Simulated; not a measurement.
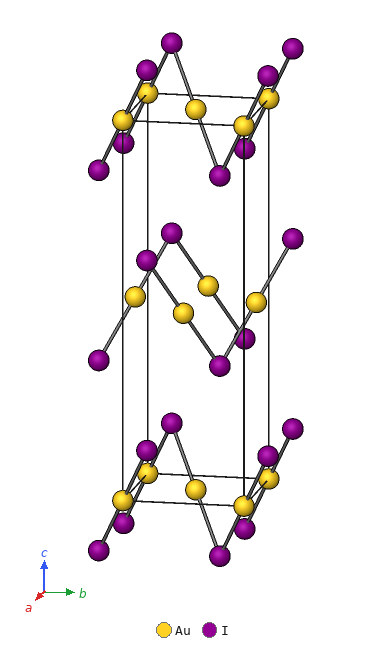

The image is a ball-and-stick drawing of a crystal, viewed slightly off an axis. One simulation cell is framed, with atoms on its boundary repeated. Outside the box, the atoms bonded to those within are drawn.

```xyz
8
Lattice="4.3666 0.0000 0.0000 0.0000 4.3666 0.0000 0.0000 0.0000 13.7823" Properties=species:S:1:pos:R:3 pbc="T T T"
Au    0.0000    0.0000    0.0000
Au    2.1833    0.0000    6.8911
Au    2.1833    2.1833    0.0000
Au    0.0000    2.1833    6.8911
I     1.0916    1.0916    2.1087
I     1.0916    1.0916    8.9998
I     3.2749    3.2749    4.7824
I     3.2749    3.2749   11.6736
```

Computational set-up: unnamed code, DFT, PAW plane waves, PBE, 420 eV cutoff, a 6×6×2 mesh of k-points, Fermi-Dirac smearing of 0.1 eV, no spin polarisation.

List the Bader charges.

Answer. Au +0.01 e; I -0.01 e. Little charge moves, as in a metallic or covalent solid.

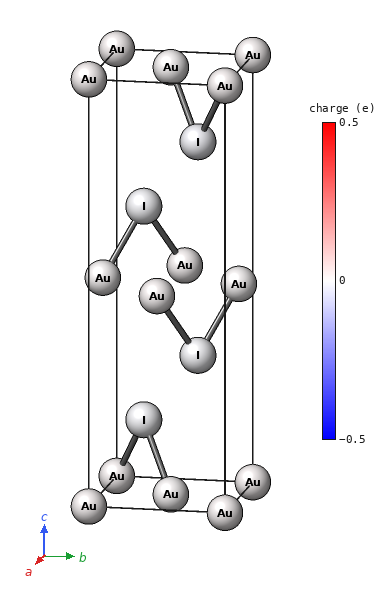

The atoms coloured by those charges.

Provenance: a structure as deposited in the Crystallography Open Database, scaled to 101.2 % of the listed volume; not relaxed. The program was used for an electronic-structure calculation on it.

Cost: the run behind this (8 atoms in its input) took 81 s of wall time on one thread (processor not recorded). The program was a development build.
